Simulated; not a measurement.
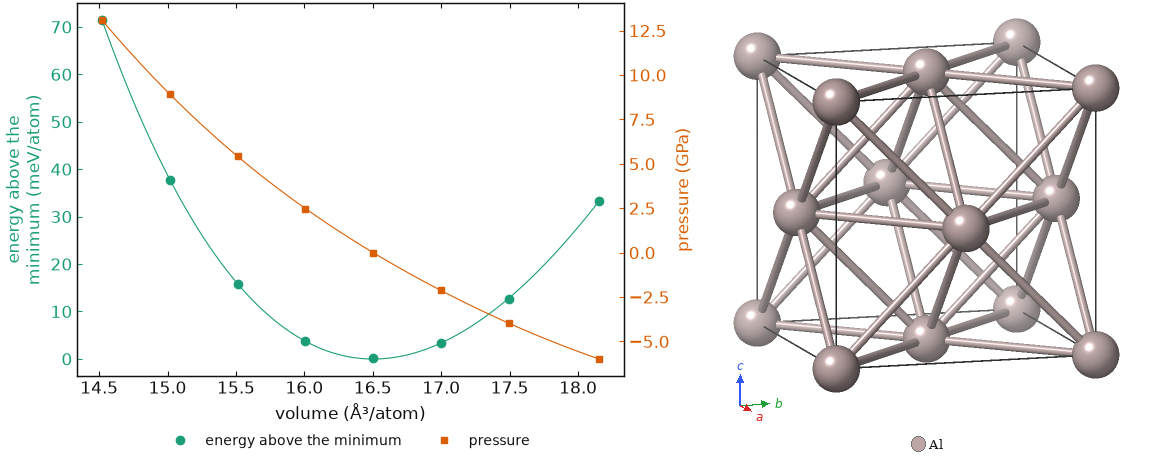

Figure. Energy above the minimum and pressure against volume for Al, space group Fm-3m (No. 225). The conventional cell is drawn beside the plot.

A third-order Birch–Murnaghan fit gives V0 = 16.50 Å³/atom, B0 = 76.6 GPa and B′ = 4.4. The energy above the minimum is 71.4 meV/atom at volume 14.522 Å³/atom and 33.3 meV/atom at 18.153 Å³/atom; the lowest computed point is at volume 16.503 Å³/atom (0.1 meV/atom). The pressure falls from 13.08 GPa at volume 14.522 Å³/atom to −5.99 GPa at 18.153 Å³/atom, and changes sign near 16.50 Å³/atom. The solid is metallic at every point.

Method: third-order Birch-Murnaghan fit to density functional energies at scaled volumes of the given relaxed cell, shape and atoms relaxed at each volume (as far as symmetry leaves them free); energies count from the fitted minimum; plane waves with PAW datasets, Γ-centred k mesh. Level: PBE, no spin polarisation.

- wave cutoff: 420 eV
- k mesh: 18×18×18
- occupations: Gaussian
- smearing width: 0.1 eV

The given structure:
```yaml
crystal:
  lattice:
    - [0.00000, 2.02073, 2.02073]
    - [2.02073, 0.00000, 2.02073]
    - [2.02073, 2.02073, 0.00000]
  atoms:
    - { symbol: Al, position: [0.00000, 0.00000, 0.00000] }
```

Wall time of the runs, where recorded: PBE single point (7 runs), 1.3 to 2.1 s each on one thread; PBE cell relaxation, 1.7 s on 4 threads. They ran on Arm Neoverse V1. The times give a sense of scale, and aren't a controlled comparison. The hosts were shared, and the program was a development build.
